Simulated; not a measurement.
Read the following structure.

```yaml
crystal:
  lattice:
    - [4.41389, 0.00000, 0.00000]
    - [0.00000, 4.41389, 0.00000]
    - [0.00000, 0.00000, 11.32041]
  atoms:
    - { symbol: Sn, position: [0.50000, 0.00000, 0.37223] }
    - { symbol: Sn, position: [0.00000, 0.50000, 0.62777] }
    - { symbol: Se, position: [0.50000, 0.00000, 0.61604] }
    - { symbol: Se, position: [0.00000, 0.50000, 0.38396] }
```

Q: What does this file describe?

A: The solid is SnSe. Cell content 2 Sn, 2 Se; Z = 2. Sn is coordinated by five Se in a distorted square pyramidal arrangement at 2.76 to 3.12 Å. Each Se has five Sn in a distorted square pyramidal arrangement at 2.76 to 3.12 Å. The contacts within bonding distance build SnSe layers parallel to (001).

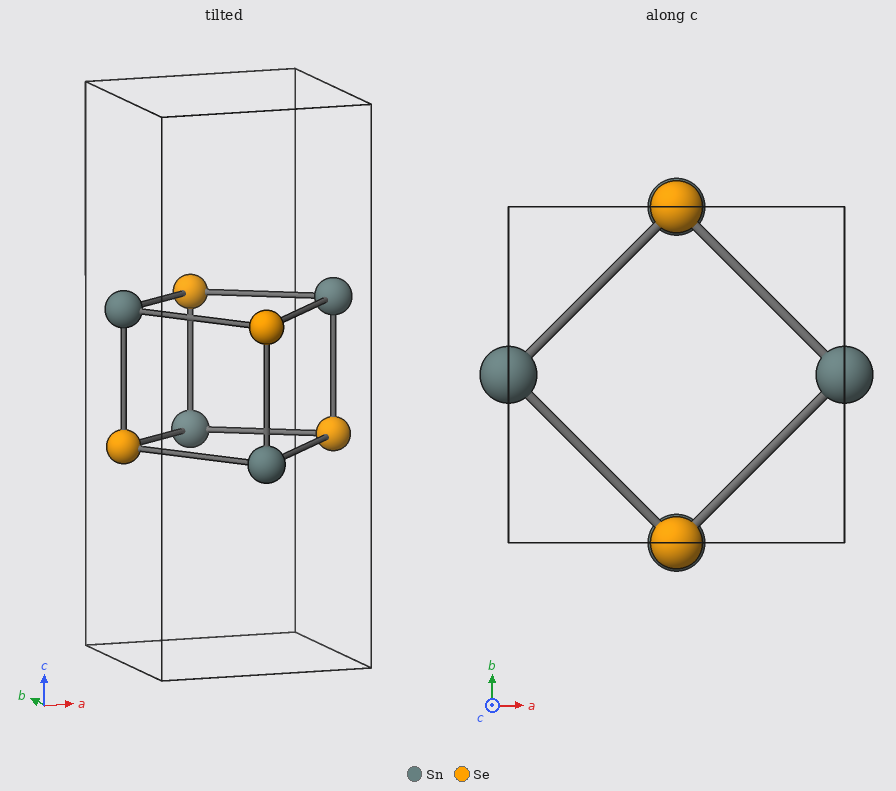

An orthographic ball-and-stick view of the structure, slightly off an axis and along the c axis. The wireframe shows the simulation cell. Colours: tin teal, selenium orange.

The cell started as a structure listed in the Materials Project. The cell was then strained or its atoms displaced on purpose. It was run through an electronic-structure code as a DFT input.

At this level of theory the cell isn't at rest (forces up to 0.8 eV/Å), so its distances can differ from those at equilibrium, the more so the softer the solid.

Timing: the LDA single point behind this (4 atoms in its input) took 21 s of wall time on one thread of AMD EPYC (Zen 3), with a peak memory of 0.51 GiB. Command: `dft run input.yaml --threads 1 --pin off --max-ram 2560MiB --backend cpu --events-out ev --progress --plain --runs-dir out`. The host was shared, so the time is rough. The program was a development build.
